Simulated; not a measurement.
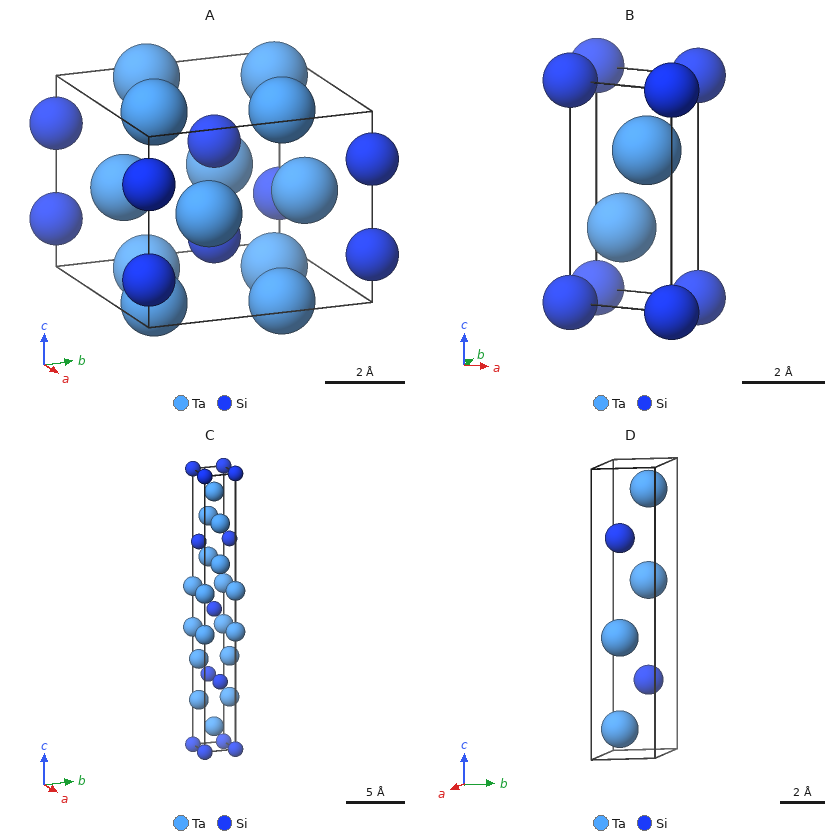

Four structures of Ta2Si, each relaxed to rest (conventional cells in solid outline, small ones repeated, each panel with its own scale). Method: DFT PBE, scalar-relativistic, plane waves, PAW, without spin polarisation.

**Name the structure in each panel.**

A: 12 atoms a cell on a body-centred tetragonal lattice, I4/mcm; B: 3 atoms a cell on a primitive hexagonal lattice, P-3m1; C: 12 atoms a cell on a body-centred tetragonal lattice, I4_1/amd; D: 6 atoms a cell on a primitive hexagonal lattice, P6_3/mmc.

**Which of these is lowest in energy, and how far above it do the others lie?**

A, then D (+448 meV/atom), B (+553 meV/atom) and C (+673 meV/atom), energies at zero smearing.

**Collect the results in a table.**

| panel | structure | E − E(lowest) (meV/atom) | volume (Å³/atom) | gap (eV) |
| --- | --- | --- | --- | --- |
| A | I4/mcm | 0 | 16.2 | metal |
| D | P6_3/mmc | 448 | 16.9 | metal |
| B | P-3m1 | 553 | 17.7 | metal |
| C | I4_1/amd | 673 | 17.0 | metal |

Some of these may be structure types tried for this composition rather than known phases, and the most stable form need not be among them. Gaps are taken on the k-mesh, the band path or extra points of each run.

Timing: 4 timed runs behind this (PBE cell relaxation; inputs of 3 to 6 atoms) took 18 s to 5 min of wall time each, on one thread of Arm Neoverse V2 or Intel Xeon 6975P-C (Granite Rapids), where recorded. Launch command of the longest: `dft run input.yaml --threads 1 --pin off --max-ram 2560MiB --backend cpu --events-out ev --progress --plain --runs-dir out`. Some hosts were shared, and the program was a development build.
